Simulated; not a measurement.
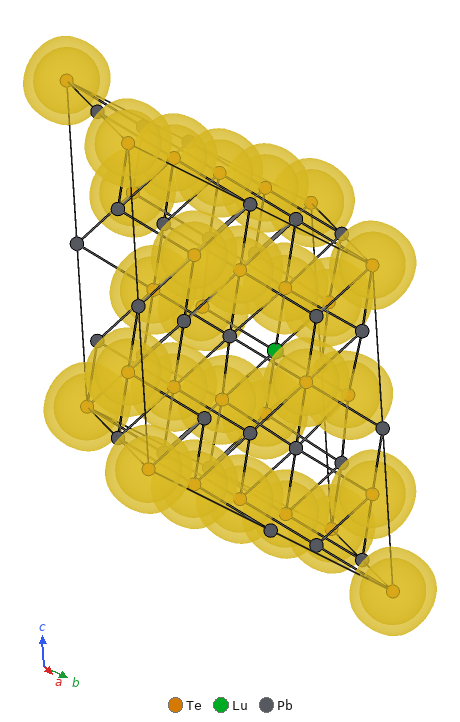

LuTe₁₆Pb₁₅ (cell with a defect). Isosurface of the ELF at 0.6 (yellow), seen slightly off an axis. Core shells and regions of very low density are left out. Sticks mark near contacts.

The SCF solution may not be the lowest one; the program warned that a starting moment wasn't kept; spin-polarised, but the moments vanished.

All numbers below come from an electronic-structure code, DFT PBEsol, scalar-relativistic, plane waves, PAW.

Core electrons are frozen (PAW), and the valence fields are smoothed inside the atomic spheres.

Where are the electrons localised?

Answer. At this value the surface marks out 16 regions wrapped around Te (the valence shell of each), counted in one cell of 32 atoms. Regions shared between cells count once. Profiles from the grid: Lu–Te (3.08 Å): the ELF peaks at about 0.75 in the valence shell of Te, 1.3 Å from its nucleus, and is about 0.55 at the midpoint. Te–Pb (3.22 Å): the ELF peaks at about 0.65 in the valence shell of Te, 1.2 Å from its nucleus, and drops to about 0.25 between the two atoms.

The PBEsol relaxation behind this (32 atoms in its input) took 11 min (wall time) on 8 threads of Arm Neoverse V1, with a peak memory of 10 GiB. Launch command: `dft run input.yaml --threads 8 --pin off --max-ram 14336MiB --backend cpu --events-out ev --progress --plain --runs-dir out`. The host was shared, so the time is rough. The program was a development build.
